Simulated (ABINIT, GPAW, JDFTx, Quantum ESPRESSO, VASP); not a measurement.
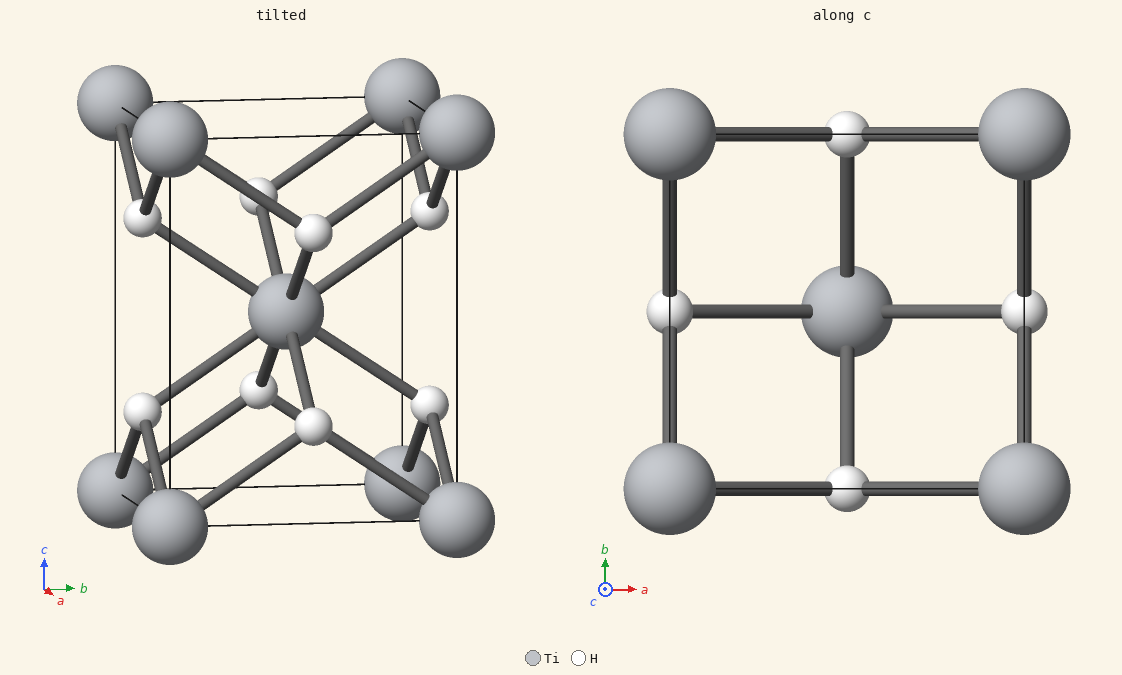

TiH₂, space group I4/mmm (No. 139), a = 3.193 Å, b = 3.193 Å, c = 4.267 Å, α = 90.00°, β = 90.00°, γ = 90.00° (7.25 Å³/atom). Structure drawing (ball-and-stick), viewed slightly off an axis and along the c axis. Lines trace the edges of the conventional unit cell. The cell is a structure as deposited in the Crystallography Open Database.

The cell was scaled uniformly, at fixed shape and fractional positions, in five programs or potential sets. Alike in all runs: functional PBE; k mesh 12 × 12 × 12 on the run's cell of 3 atoms; occupations fermi-dirac, width 0.05 eV; no spin polarisation; no spin-orbit coupling.

Energies from JDFTx (PseudoDojo 0.5 standard):

| volume (Å³/atom) | E − E(lowest point) (meV/atom) |
| --- | --- |
| 6.815 | 9.48 |
| 6.961 | 3.38 |
| 7.106 | 0.32 |
| 7.251 | 0.00 |
| 7.396 | 2.16 |
| 7.541 | 6.58 |
| 7.686 | 13.03 |

Fit a third-order Birch-Murnaghan equation of state to these points.

Answer. V0 = 7.20 Å³/atom, B0 = 141 GPa and B0′ = 3.9. V0 lies 0.8 % below the volume of the cell as given.

The same fit in all programs:

| program | V0 (Å³/atom) | B0 (GPa) | B0′ |
| --- | --- | --- | --- |
| JDFTx (PseudoDojo 0.5 standard) | 7.20 | 141 | 3.9 |
| VASP (PBE potentials, release 64 Ti_sv, H) | 7.21 | 140 | 4.0 |
| GPAW (PAW data 1.2.1) | ? | ? | ? |
| Quantum ESPRESSO (SSSP 1.3 efficiency) | 7.20 | 141 | 3.9 |
| ABINIT (JTH PAW PBE v2.0) | 7.21 | 141 | 4.0 |

Estimate the row of GPAW (PAW data 1.2.1).

Answer. V0 = 7.23 Å³/atom, B0 = 141 GPa and B0′ = 3.9. The other rows span 7.20 to 7.21 Å³/atom and 140 to 141 GPa.

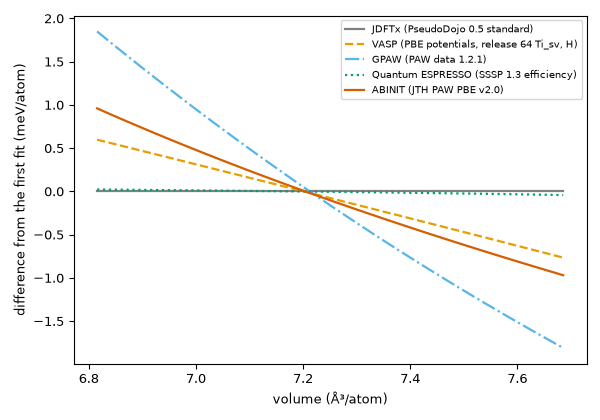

Each fitted curve, counted from its own minimum, less that of JDFTx (PseudoDojo 0.5 standard). With one functional throughout, the spread comes from potentials, basis sets and numerical settings; B0′ is uncertain by a few tenths over so narrow a range.

Caveat: the cell was scaled at fixed shape and fractional positions, which overstates the stiffness of a crystal with free parameters, most of all of layers and chains.

Wall time with 3 atoms in the input: PBE equation of state in Quantum ESPRESSO, 2.5 min on one thread. Time covers all that its run computed. The hosts were shared with other jobs. Quantum ESPRESSO was version 7.5.
